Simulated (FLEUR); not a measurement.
# A series of single points on LaAs

System: LaAs (Fm-3m, 2 atoms in the cell).
Method: Kohn-Sham DFT of a periodic cell, PBE, all-electron, no spin polarisation (FLEUR MaX-R8.1 (later development tree)).

The 7 runs differ only in the geometry, by an even scaling of the cell at fixed fractional positions. The structure derives from an entry of the Crystallography Open Database.

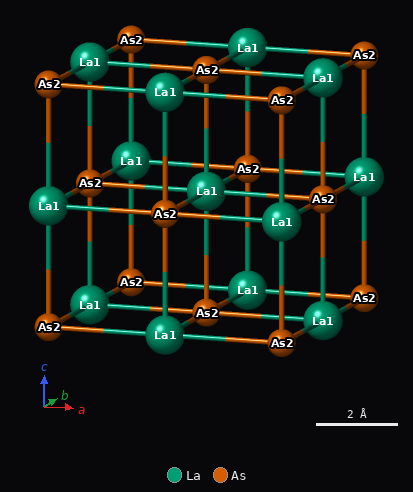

Figure 1. The structure of run 4 (ball-and-stick view of the cell 4 times as large as that of the calculation, set on its symmetry axes, seen slightly off an axis; atoms are numbered from 1 in the order of the input).

### Input of run 4
```
<?xml version="1.0" encoding="UTF-8" standalone="no"?>
<fleurInput fleurInputVersion="0.39">
   <comment>
      LaAs                                                                                                
   </comment>
   <calculationSetup>
      <cutoffs Kmax="4.1" Gmax="12.7" GmaxXC="12.7" numbands="0"/>
      <scfLoop itmax="60" minDistance="0.00001" maxIterBroyd="15" imix="Anderson" alpha="0.05" precondParam="0.0" spinf="2.0" sdNocoIR="T"/>
      <coreElectrons ctail="T" frcor="F" kcrel="0" coretail_lmax="0"/>
      <xcFunctional name="pbe" relativisticCorrections="F"/>
      <magnetism jspins="1"/>
      <soc l_soc="F" theta="0.0" phi="0.0" spav="F"/>
      <expertModes spex="0" secvar="F"/>
      <geometryOptimization l_f="T" forcealpha="1.0" forcemix="BFGS" epsdisp="0.0005" epsforce="0.0002"/>
      <ldaU l_linMix="F" mixParam="0.05" spinf="1.0"/>
   </calculationSetup>
   <cell>
      <bzIntegration valenceElectrons="32.0" mode="hist" fermiSmearingEnergy="0.00183747">
         <kPointListSelection listName="default-1"/>
         <!-- k-points included here -->
         <xi:include xmlns:xi="http://www.w3.org/2001/XInclude" href="kpts.xml"> </xi:include>
      </bzIntegration>
      <!-- symmetry operations included here -->
      <xi:include xmlns:xi="http://www.w3.org/2001/XInclude" href="sym.xml"> </xi:include>
      <bulkLattice scale="1.0">
         <bravaisMatrix>
            <row-1>    0.0000000000000000     5.8118526962072998     5.8118526962072998</row-1>
            <row-2>    5.8118526962072998     0.0000000000000000     5.8118526962072998</row-2>
            <row-3>    5.8118526962072998     5.8118526962072998     0.0000000000000000</row-3>
         </bravaisMatrix>
      </bulkLattice>
   </cell>
   <atomSpecies>
      <species name="Lanthanum (La)" element="La" atomicNumber="57">
         <mtSphere radius="2.66" gridPoints="879" logIncrement="0.015"/>
         <atomicCutoffs lmax="11" lnonsphr="8"/>
         <electronConfig flipSpins="F">
            <coreConfig>(1s1/2) (2s1/2) (2p1/2) (2p3/2) (3s1/2) (3p1/2) (3p3/2) (4s1/2) (3d3/2) (3d5/2) (4p1/2) (4p3/2) (4d3/2) (4d5/2)</coreConfig>
            <valenceConfig>(5s1/2) (5p1/2) (5p3/2) (6s1/2) (5d3/2) (5d5/2)</valenceConfig>
            <stateOccupation state="(5d3/2)" spinUp="0.200000" spinDown="0.200000"/>
            <stateOccupation state="(5d5/2)" spinUp="0.300000" spinDown="0.300000"/>
         </electronConfig>
         <energyParameters s="6" p="5" d="5" f="4"/>
         <lo type="SCLO" l="0" n="5" eDeriv="0"/>
         <lo type="HELO" l="1" n="6" eDeriv="0"/>
         <lo type="HELO" l="1" n="6" eDeriv="1"/>
         <lo type="SCLO" l="2" n="5" eDeriv="2"/>
         <lo type="SCLO" l="3" n="4" eDeriv="2"/>
      </species>
      <species name="Arsenic (As)" element="As" atomicNumber="33">
         <mtSphere radius="2.4" gridPoints="817" logIncrement="0.015"/>
         <atomicCutoffs lmax="10" lnonsphr="8"/>
         <electronConfig flipSpins="F">
            <coreConfig>(1s1/2) (2s1/2) (2p1/2) (2p3/2) (3s1/2)</coreConfig>
            <valenceConfig>(3p1/2) (3p3/2) (4s1/2) (3d3/2) (3d5/2) (4p1/2) (4p3/2)</valenceConfig>
            <stateOccupation state="(4p1/2)" spinUp="0.500000" spinDown="0.500000"/>
            <stateOccupation state="(4p3/2)" spinUp="1.000000" spinDown="1.000000"/>
         </electronConfig>
         <energyParameters s="4" p="4" d="3" f="4"/>
         <lo type="SCLO" l="1" n="3" eDeriv="0"/>
         <lo type="SCLO" l="1" n="3" eDeriv="1"/>
         <lo type="HELO" l="2" n="4" eDeriv="0"/>
         <lo type="HELO" l="2" n="4" eDeriv="1"/>
         <lo type="SCLO" l="0" n="4" eDeriv="2"/>
         <lo type="SCLO" l="3" n="4" eDeriv="2"/>
      </species>
   </atomSpecies>
   <atomGroups>
      <atomGroup species="Lanthanum (La)">
         <relPos label="                   1">1.000/2.000 1.000/2.000 1.000/2.000</relPos>
         <force calculate="T" relaxXYZ="TTT"/>
      </atomGroup>
      <atomGroup species="Arsenic (As)">
         <relPos label="                   2">.0000000000 .0000000000 .0000000000</relPos>
         <force calculate="T" relaxXYZ="TTT"/>
      </atomGroup>
   </atomGroups>
   <output dos="F" band="F" slice="F">
      <checks vchk="F" cdinf="F"/>
      <bandDOS minEnergy="-.5*Htr" maxEnergy="0.5*Htr" sigma="0.015" storeEVData="T"/>
      <vacuumDOS vacdos="F" integ="F" star="F" nstars="0" locx1="0.0" locy1="0.0" locx2="0.0" locy2="0.0" nstm="0" tworkf="0.0"/>
      <unfoldingBand unfoldBand="F" supercellX="1" supercellY="1" supercellZ="1"/>
      <plotting iplot="0" polar="F">
         <plot TwoD="T" vec1="  1.0  0.0  0.0" vec2="  0.0  1.0  0.0" vec3="  0.0  0.0  1.0" zero="  0.0  0.0  0.0" file="plot"/>
      </plotting>
      <chargeDensitySlicing numkpt="0" minEigenval="0.0" maxEigenval="0.0" nnne="0" pallst="F"/>
      <specialOutput eonly="F"/>
      <moessbauerParams electricFieldGradient="T" isomerShift="T" coreHyperfine="T" valenceHyperfine="T"/>
      <magneticCircularDichroism mcd="F" energyLo="-10.0" energyUp="0.0"/>
   </output>
  <!-- We include the file relax.xml here to enable relaxations (see documentation) -->
  <xi:include xmlns:xi="http://www.w3.org/2001/XInclude" href="relax.xml"> <xi:fallback/> </xi:include>
</fleurInput>
```

Command:
```bash
inpgen -f crystal.txt -profile fastHighL; fleur_MPI
```

Lattice vectors (Å) and fractional positions of run 4:
```
   0.000000    3.075500    3.075500
   3.075500    0.000000    3.075500
   3.075500    3.075500    0.000000
La  0.500000  0.500000  0.500000
As  0.000000  0.000000  0.000000
```

Run 2 has the same physical settings and fractional positions; its lattice vectors (Å) are:
```
   0.000000    3.033934    3.033934
   3.033934    0.000000    3.033934
   3.033934    3.033934    0.000000
```

### Results, with one run withheld

| run | volume per atom (Å³) | free energy per atom, from the lowest run given (meV) |
| --- | --- | --- |
| 1 | 27.345 | 44.69 |
| 2 | 27.927 | ? |
| 3 | 28.508 | 10.94 |
| 4 | 29.090 | 2.89 |
| 5 | 29.672 | 0.00 |
| 6 | 30.254 | 1.77 |
| 7 | 30.836 | 7.78 |

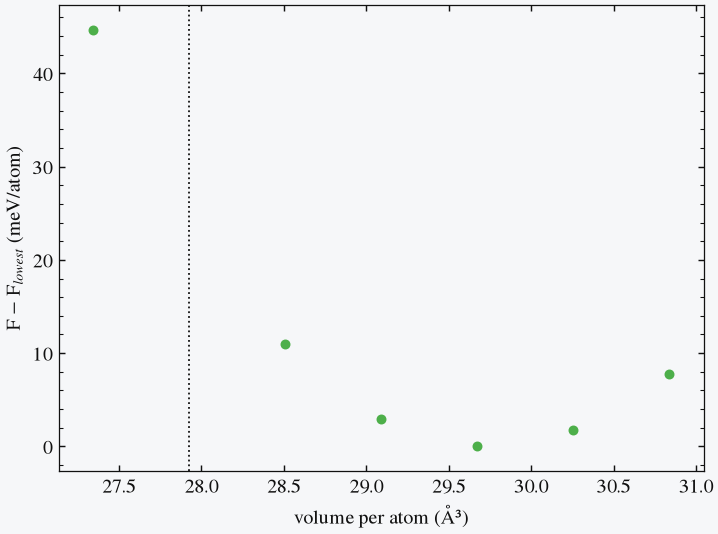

Figure 2. Free energy per atom of the runs given; the dotted line marks run 2.

Estimate the energy of run 2 from the others.

A cubic polynomial in V^(−2/3) (the Birch–Murnaghan form), fitted to the 6 runs given, misses them by under 0.01 meV per atom. With x = V^(−2/3) − 0.10535 Å⁻², it reads F = 1.6389 + 2886.4 x + 1.2499e+06 x² + 2.9453e+05 x³ (meV per atom). At run 2 it gives 24.66 meV per atom, and the run itself gives 24.68. The fit has its minimum at 29.732 Å³ per atom, where V d²F/dV² gives 64.9 GPa: the bulk modulus at this level, since symmetry fixes the shape and the positions.

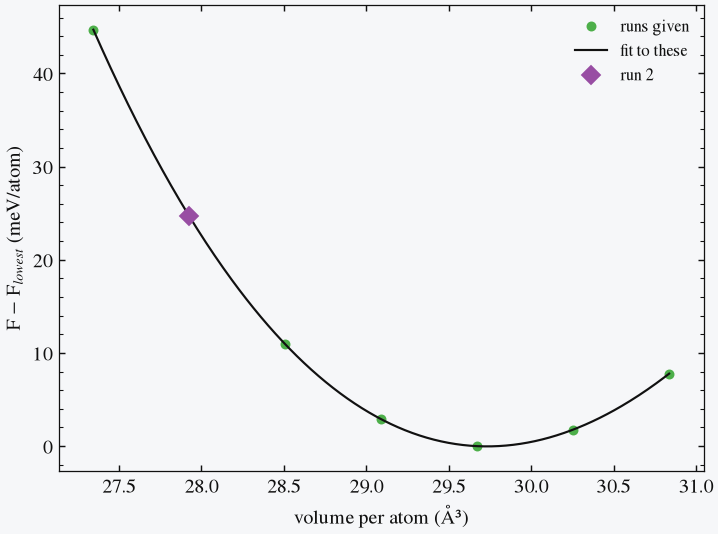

Figure 3. The fit and the withheld run.

### Output (run 2)
```
Welcome to FLEUR        (www.flapw.de)
      MaX-Release 8.1          (www.max-centre.eu)

 ========== k-point set info ==========
 Selected k-point list: default-1
 k-point list type: mesh
 8 x 8 x 8
 Number of k points: 29

 ------------Calculation Setup---------------------------
 Number of MPI-tasks      :            1
 Number of PE/node        :            1
 Number of OMP-threads    :            1
 Most efficient MPI parallelization for:
           1          29
 Additional eigenvalue parallelization possible
 Number of basis functions:          531
 Approximate size of matrices (H+S) per k-point:         0.004 GB
 --------------------------------------------------------

 Iteration:     1   Distance:       5.26755615 me/bohr^3

 Iteration:     2   Distance:       4.88407623 me/bohr^3

 Iteration:     3   Distance:       2.40145509 me/bohr^3

 Iteration:     4   Distance:       1.14550881 me/bohr^3

 Iteration:     5   Distance:       0.96813639 me/bohr^3

 Iteration:     6   Distance:       0.17257655 me/bohr^3

 Iteration:     7   Distance:       0.18366155 me/bohr^3

 Iteration:     8   Distance:       0.03557970 me/bohr^3

 Iteration:     9   Distance:       0.01941815 me/bohr^3

 Iteration:    10   Distance:       0.01196427 me/bohr^3

 Iteration:    11   Distance:       0.00233025 me/bohr^3

 Iteration:    12   Distance:       0.00123873 me/bohr^3

 Iteration:    13   Distance:       0.00014801 me/bohr^3

 Iteration:    14   Distance:       0.00002636 me/bohr^3

 Iteration:    15   Distance:       0.00000633 me/bohr^3

 ********************************************************************
 Run finished successfully
 Stop message:
   all done
 ********************************************************************
```

Wall time of the runs with 2 atoms in the input: PBE equation of state (6 runs), 40 to 48 s each; PBE single point, 66 s. They ran on one thread of Arm Neoverse V2. The times give a sense of scale, and aren't a controlled comparison. The hosts were shared with other jobs, which can slow a run.
